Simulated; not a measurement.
# Run report: AlP, single-point calculation

- system: AlP (P6₃mc, 4 atoms in the cell)
- method: DFT, PBE, plane waves, PAW

The structure derives from a Materials Project entry. The run did not end well. Figures and captions count atoms from 1; the log counts them from 0 in places.

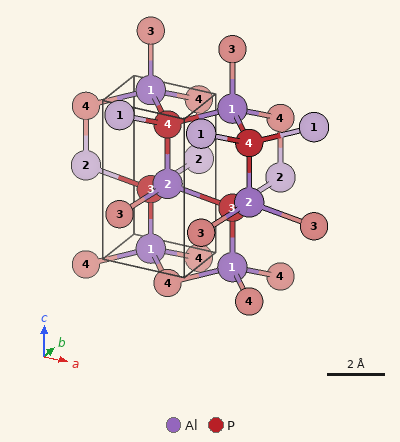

The structure as given in the input (ball-and-stick view of the cell of the calculation, repeated 2 × 1 × 1, seen slightly off an axis; neighbours outside the cell are drawn fainter; atoms are numbered from 1 in the order of the input). Near neighbours in the crystal (not all of them lie inside the picture): Al has 4 P at 2.15 to 2.48 Å; P has 4 Al at 2.15 to 2.48 Å.

Outcome:

- outcome: stopped at the time limit
- space group (tolerance 0.01 Å): P6₃mc (186)
- hardware: 1 thread of Intel Xeon (Sapphire Rapids), 32 GiB of memory available, shared host
- wall time: 27 s
- peak memory: 0.45 GiB

Diagnosis:

A setting was made wrong on purpose: mixing far too weak (`scf.mixing`). So small a step barely moves the density in each iteration. The run was cut off by its time limit, so the output is incomplete.

The input:
```yaml
crystal:
  lattice:
    - [4.104035445, 0.0, 0.0]
    - [-2.0520177225, 3.5541989534, 0.0]
    - [0.0, 0.0, 5.7256391087]
  atoms:
    - { symbol: Al, position: [0.3333333333, 0.6666666667, 4.68389e-05] }
    - { symbol: Al, position: [0.6666666667, 0.3333333333, 0.5000468389] }
    - { symbol: P, position: [0.3333333333, 0.6666666667, 0.3749531611] }
    - { symbol: P, position: [0.6666666667, 0.3333333333, 0.8749531611] }
basis:
  ecutwfc: 420
kpoints:
  mp_grid: { grid: [12, 12, 6] }
hamiltonian:
  xc: pbe
scf:
  occupations: { method: gaussian, width: 0.05 }
  mixing: { algorithm: anderson, beta: 0.001, ndim: 1 }
  max_iter: 100
output:
  forces: true
  eigenvalues: true
  stress: true
```

Run as:
```bash
dft run input.yaml --threads 1 --pin off --max-ram 2560MiB --backend cpu --events-out ev --progress --plain --runs-dir out
```

The program's output:
```
Engine: dft, x86_64-unknown-linux-gnu
Pseudopotentials: kind: paw
Pseudopotential: Al, paw, valence charge 3, recommended cutoff 420 eV (normal), Al.paw
Pseudopotential: P, paw, valence charge 5, recommended cutoff 420 eV (normal), P.paw
Functional definition: PBE
  parameter kappa = 0.804
  parameter beta = 0.06672455060314922
  exchange = pbe_x(kappa = kappa, mu = beta*pi^2/3)
  correlation = pbe_c(beta = beta)
Crystal: 4 atoms, lattice volume = 83.517 Å³
Basis set: ecut = 420 eV, 1651 PW (Γ), exchange–correlation on 60×60×80 points (8 copies of the dense FFT grid, shifted against one another)
Bands: 12, of which v1, the nominal top of the filled ones, is band 8 counted from 1 (7 counted from 0)
Symmetry: 12 space group operations
Space group: P63mc (ITA 186), of the structure as read, at distance tolerance 4.4e-5 Å
k-points: 76 of 864 (time reversal used)
Non-local potential: Al, projectors of the file, l = 0: 2, l = 1: 2, l = 2: 1
Non-local potential: P, projectors of the file, l = 0: 2, l = 1: 2, l = 2: 2
PAW form: soft (Blöchl's): semilocal exchange-correlation on the pseudo side does not see the compensation charge
PAW one-centre angular grid: Al, 110 points (default); XC on 64 Gauss nodes
PAW one-centre angular grid: P, 110 points (default); XC on 64 Gauss nodes
Initial density: superposition of atomic densities (neutral atoms: chi_scale 0, normalization atom), corrected by the library's trained network
Initial wavefunctions: pseudopotential atomic-orbital guess
Functional: x = pbe(κ = 0.804, μ = 0.2195149727645171), c = pbe(β = 0.06672455060314922)
SCF iter   1: F=—  HF=-2587.955754 eV  |F-HF|=—  |Δ(HF+E_count)|=         —  Δρ=1.14e-3  dr2=8.29e-4  ethr=1.77e-3  ⟨swp⟩=7.6  Hψ=7482  notcnv=0
preconditioner: auto → Resta (q_TF=auto, 2.071 Å⁻¹)  ε∞=4.9  [insulator: Δε(μ)=0.941 eV  Ē_g=8.278 eV  σ=0.050 eV  W_gap=1.00  n_scr=8 (ndim 1)  ℏωp=16.3 eV  f_vac=0.000  D(μ)=0.00/eV (n_scr^D=0)  ε∞_Penn≈4.9]
SCF iter   2: F=—  HF=-2587.955580 eV  |F-HF|=—  |Δ(HF+E_count)|=   1.73e-4  Δρ=1.15e-3  dr2=8.17e-4  ethr=5.18e-6  ⟨swp⟩=2.8  Hψ=2195  notcnv=0
SCF iter   3: F=—  HF=-2587.955581 eV  |F-HF|=—  |Δ(HF+E_count)|=   9.61e-7  Δρ=1.15e-3  dr2=8.17e-4  ethr=5.11e-6  ⟨swp⟩=1.0  Hψ=912  notcnv=0
SCF iter   4: F=—  HF=-2587.955582 eV  |F-HF|=—  |Δ(HF+E_count)|=   5.91e-7  Δρ=1.15e-3  dr2=8.16e-4  ethr=5.10e-6  ⟨swp⟩=1.0  Hψ=912  notcnv=0
SCF iter   5: F=—  HF=-2587.955582 eV  |F-HF|=—  |Δ(HF+E_count)|=   7.38e-8  Δρ=1.15e-3  dr2=8.15e-4  ethr=5.10e-6  ⟨swp⟩=1.0  Hψ=914  notcnv=0
SCF iter   6: F=—  HF=-2587.955582 eV  |F-HF|=—  |Δ(HF+E_count)|=   7.33e-9  Δρ=1.15e-3  dr2=8.13e-4  ethr=5.09e-6  ⟨swp⟩=1.0  Hψ=913  notcnv=0
SCF iter   7: F=—  HF=-2587.955581 eV  |F-HF|=—  |Δ(HF+E_count)|=   4.92e-7  Δρ=1.15e-3  dr2=8.12e-4  ethr=5.08e-6  ⟨swp⟩=1.0  Hψ=914  notcnv=0
SCF iter   8: F=—  HF=-2587.955582 eV  |F-HF|=—  |Δ(HF+E_count)|=   2.38e-7  Δρ=1.15e-3  dr2=8.10e-4  ethr=5.07e-6  ⟨swp⟩=1.0  Hψ=915  notcnv=0
SCF iter   9: F=—  HF=-2587.955582 eV  |F-HF|=—  |Δ(HF+E_count)|=   2.33e-7  Δρ=1.14e-3  dr2=8.09e-4  ethr=5.06e-6  ⟨swp⟩=1.1  Hψ=917  notcnv=0
SCF iter  10: F=—  HF=-2587.955582 eV  |F-HF|=—  |Δ(HF+E_count)|=   3.11e-7  Δρ=1.14e-3  dr2=8.07e-4  ethr=5.06e-6  ⟨swp⟩=1.1  Hψ=917  notcnv=0
SCF iter  11: F=—  HF=-2587.955582 eV  |F-HF|=—  |Δ(HF+E_count)|=   3.40e-7  Δρ=1.14e-3  dr2=8.06e-4  ethr=5.05e-6  ⟨swp⟩=1.0  Hψ=915  notcnv=0
SCF iter  12: F=—  HF=-2587.955582 eV  |F-HF|=—  |Δ(HF+E_count)|=   1.83e-7  Δρ=1.14e-3  dr2=8.05e-4  ethr=5.04e-6  ⟨swp⟩=1.1  Hψ=917  notcnv=0
SCF iter  13: F=—  HF=-2587.955582 eV  |F-HF|=—  |Δ(HF+E_count)|=   1.50e-7  Δρ=1.14e-3  dr2=8.03e-4  ethr=5.03e-6  ⟨swp⟩=1.1  Hψ=926  notcnv=0
SCF iter  14: F=—  HF=-2587.955582 eV  |F-HF|=—  |Δ(HF+E_count)|=   6.04e-7  Δρ=1.14e-3  dr2=8.02e-4  ethr=5.02e-6  ⟨swp⟩=1.1  Hψ=919  notcnv=0
SCF iter  15: F=—  HF=-2587.955583 eV  |F-HF|=—  |Δ(HF+E_count)|=   2.68e-7  Δρ=1.14e-3  dr2=8.00e-4  ethr=5.01e-6  ⟨swp⟩=1.0  Hψ=914  notcnv=0
SCF iter  16: F=—  HF=-2587.955583 eV  |F-HF|=—  |Δ(HF+E_count)|=   3.68e-7  Δρ=1.14e-3  dr2=7.99e-4  ethr=5.00e-6  ⟨swp⟩=1.0  Hψ=915  notcnv=0
SCF iter  17: F=—  HF=-2587.955583 eV  |F-HF|=—  |Δ(HF+E_count)|=   2.21e-7  Δρ=1.14e-3  dr2=7.98e-4  ethr=4.99e-6  ⟨swp⟩=1.1  Hψ=917  notcnv=0
SCF iter  18: F=—  HF=-2587.955583 eV  |F-HF|=—  |Δ(HF+E_count)|=   3.36e-7  Δρ=1.13e-3  dr2=7.96e-4  ethr=4.98e-6  ⟨swp⟩=1.0  Hψ=914  notcnv=0
SCF iter  19: F=—  HF=-2587.955583 eV  |F-HF|=—  |Δ(HF+E_count)|=   1.63e-7  Δρ=1.13e-3  dr2=7.95e-4  ethr=4.98e-6  ⟨swp⟩=1.0  Hψ=915  notcnv=0
SCF iter  20: F=—  HF=-2587.955583 eV  |F-HF|=—  |Δ(HF+E_count)|=   1.49e-7  Δρ=1.13e-3  dr2=7.93e-4  ethr=4.97e-6  ⟨swp⟩=1.0  Hψ=913  notcnv=0
SCF iter  21: F=—  HF=-2587.955583 eV  |F-HF|=—  |Δ(HF+E_count)|=   1.72e-7  Δρ=1.13e-3  dr2=7.92e-4  ethr=4.96e-6  ⟨swp⟩=1.0  Hψ=915  notcnv=0
SCF iter  22: F=—  HF=-2587.955583 eV  |F-HF|=—  |Δ(HF+E_count)|=   3.39e-7  Δρ=1.13e-3  dr2=7.91e-4  ethr=4.95e-6  ⟨swp⟩=1.0  Hψ=916  notcnv=0
SCF iter  23: F=—  HF=-2587.955583 eV  |F-HF|=—  |Δ(HF+E_count)|=   9.34e-8  Δρ=1.13e-3  dr2=7.89e-4  ethr=4.94e-6  ⟨swp⟩=1.0  Hψ=917  notcnv=0
SCF iter  24: F=—  HF=-2587.955583 eV  |F-HF|=—  |Δ(HF+E_count)|=   4.25e-8  Δρ=1.13e-3  dr2=7.88e-4  ethr=4.93e-6  ⟨swp⟩=1.0  Hψ=915  notcnv=0
SCF iter  25: F=—  HF=-2587.955583 eV  |F-HF|=—  |Δ(HF+E_count)|=   7.34e-8  Δρ=1.13e-3  dr2=7.86e-4  ethr=4.92e-6  ⟨swp⟩=1.1  Hψ=916  notcnv=0
SCF iter  26: F=—  HF=-2587.955583 eV  |F-HF|=—  |Δ(HF+E_count)|=   1.23e-7  Δρ=1.13e-3  dr2=7.85e-4  ethr=4.92e-6  ⟨swp⟩=1.0  Hψ=915  notcnv=0
SCF iter  27: F=—  HF=-2587.955583 eV  |F-HF|=—  |Δ(HF+E_count)|=   1.85e-8  Δρ=1.13e-3  dr2=7.84e-4  ethr=4.91e-6  ⟨swp⟩=1.0  Hψ=913  notcnv=0
SCF iter  28: F=—  HF=-2587.955583 eV  |F-HF|=—  |Δ(HF+E_count)|=   1.06e-7  Δρ=1.12e-3  dr2=7.82e-4  ethr=4.90e-6  ⟨swp⟩=1.0  Hψ=912  notcnv=0
SCF iter  29: F=—  HF=-2587.955583 eV  |F-HF|=—  |Δ(HF+E_count)|=   9.37e-8  Δρ=1.12e-3  dr2=7.81e-4  ethr=4.89e-6  ⟨swp⟩=1.0  Hψ=913  notcnv=0
SCF iter  30: F=—  HF=-2587.955583 eV  |F-HF|=—  |Δ(HF+E_count)|=   3.95e-7  Δρ=1.12e-3  dr2=7.80e-4  ethr=4.88e-6  ⟨swp⟩=1.0  Hψ=913  notcnv=0
SCF iter  31: F=—  HF=-2587.955524 eV  |F-HF|=—  |Δ(HF+E_count)|=   5.89e-5  Δρ=1.12e-3  dr2=7.79e-4  ethr=4.87e-6  ⟨swp⟩=1.9  Hψ=3436  notcnv=0
Mixer restart at iter 31: flushing history
iteration 31: the SCF's residuals had fallen too slowly under its mixing. It goes on by minimising its free energy, and can end on another state than longer mixing would; under `scf.algorithm: density_mixing` no SCF does so, but by `scf.convergence.dm_fallback`
SCF iter  32: F=—  HF=-2587.955771 eV  |F-HF|=—  |Δ(HF+E_count)|=   2.47e-4  Δρ=1.77e-4  dr2=3.31e-5  ethr=4.87e-6  ⟨swp⟩=3.8  Hψ=10056  notcnv=0
SCF iter  33: F=—  HF=-2587.955759 eV  |F-HF|=—  |Δ(HF+E_count)|=   1.19e-5  Δρ=1.67e-5  dr2=2.75e-7  ethr=2.07e-7  ⟨swp⟩=2.8  Hψ=4551  notcnv=0
SCF iter  34: F=-2587.955759 eV  HF=-2587.955759 eV  |F-HF|=8.27e-9  |Δ(HF+E_count)|=   9.59e-9  Δρ=2.78e-6  dr2=1.09e-8  ethr=6.25e-10  ⟨swp⟩=3.1  Hψ=3873  notcnv=0
```

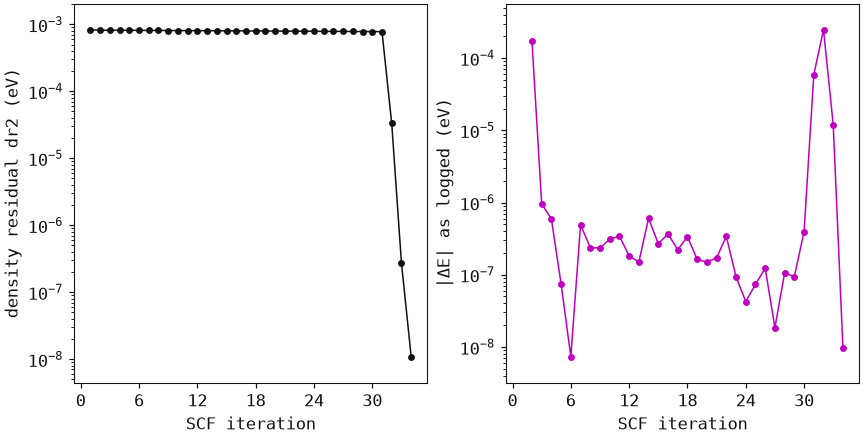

Convergence of the self-consistent field: density residual dr2 and size of the energy change against the SCF iteration. The run ended after 34 iterations.
